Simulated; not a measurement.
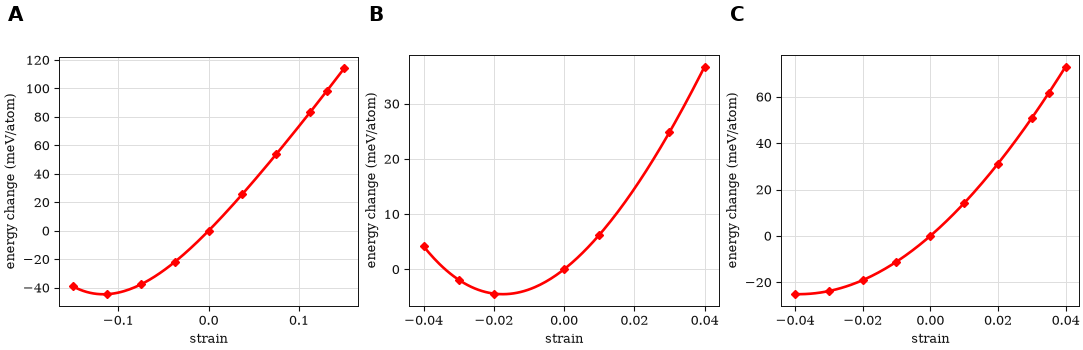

Each panel shows the energy change against strain for one of these solids: AlRh, Pm-3m (No. 221), 13.2 Å³/atom, strain pattern [0, 1, 0, 0, 0, 0]; Sr, Im-3m (No. 229), 57.0 Å³/atom, strain pattern [0, 1, 0, 0, 0, 0]; Ta, P6_3/mmc (No. 194), 18.8 Å³/atom, strain pattern [0, 0, 1, 0, 0, 0].

Calculation: homogeneous strain of a crystal along one Voigt pattern with engineering shear, fractional coordinates fixed, by plane-wave density functional theory with PAW datasets, free energies less that of the undisturbed cell, pressure positive in compression; scalar-relativistic. Level: LDA, no spin polarisation.

Which panel belongs to which solid?

Answer. A is Sr (energy change from −45 meV/atom to 114 meV/atom); B is AlRh (energy change from −4.40 meV/atom to 36.73 meV/atom); C is Ta (energy change from −25.10 meV/atom to 73.02 meV/atom).

For AlRh, limits of the calculation: reference crystal is not relaxed.

For Sr, limits of the calculation: reference crystal is not relaxed.

For Ta, limits of the calculation: reference crystal is not relaxed.

Time and hardware: 27 of the runs behind this (LDA single point) needed 1.6 to 22 s of wall time each (median 3.5 s), on one thread (processor not recorded). Launch command of the longest: `dft run input.yaml --threads 1 --pin off --max-ram 1228MiB --backend cpu --events-out ev --progress --plain --runs-dir out`. The program was a development build.
